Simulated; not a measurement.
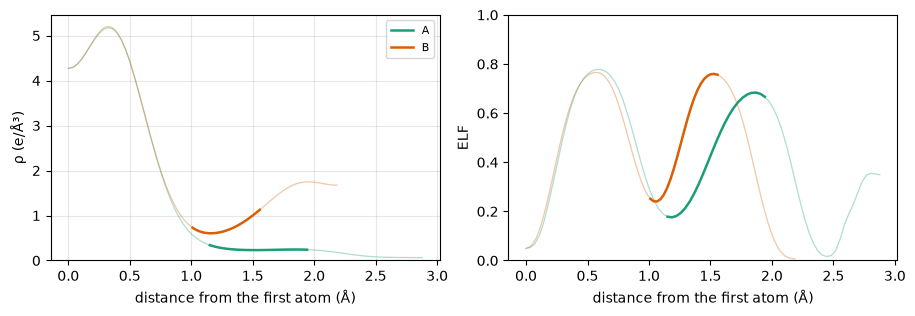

Figure 1: Nb$_{2}$AlC. Valence charge density (pseudo) and ELF along straight lines between neighbouring atoms. Thin, pale parts lie inside the atomic spheres.

Space group P6₃/mmc; a structure taken from a database or generated by program, which may or may not match a known phase.

Theory: DFT PBE, scalar-relativistic, plane waves, PAW.

In a PAW calculation such maps are meaningful between the atoms, not at the nuclei.

```
CELL_PARAMETERS angstrom
3.11731 0.00000 0.00000
-1.55865 2.69967 0.00000
0.00000 0.00000 13.94400
ATOMIC_POSITIONS crystal
Al 0.33333 0.66667 0.75000
Al 0.66667 0.33333 0.25000
Nb 0.33333 0.66667 0.08899
Nb 0.66667 0.33333 0.58899
Nb 0.66667 0.33333 0.91101
Nb 0.33333 0.66667 0.41101
C 0.00000 0.00000 0.00000
C 0.00000 0.00000 0.50000
```

> Which curve belongs to which contact (Nb–Al and Nb–C)? The first atom named is at distance zero.

Curve A: Nb–Al (2.88 Å): ρ at the midpoint is about 0.23 e/Å³; the ELF is about 0.35 at the midpoint. Curve B: Nb–C (2.19 Å): ρ is about 0.63 e/Å³ halfway; the ELF peaks at about 0.75 in the valence shell of C, 0.7 Å from its nucleus, and drops to about 0.25 between the two atoms.

Run time: the PBE single point behind this (8 atoms in its input) took 66 s on one thread of Intel Xeon 6975P-C (Granite Rapids), with a peak memory of 0.75 GiB. Command: `dft run input.yaml --threads 1 --pin off --max-ram 2560MiB --backend cpu --events-out ev --progress --plain --runs-dir out`. The host was shared with other jobs. The program was a development build.
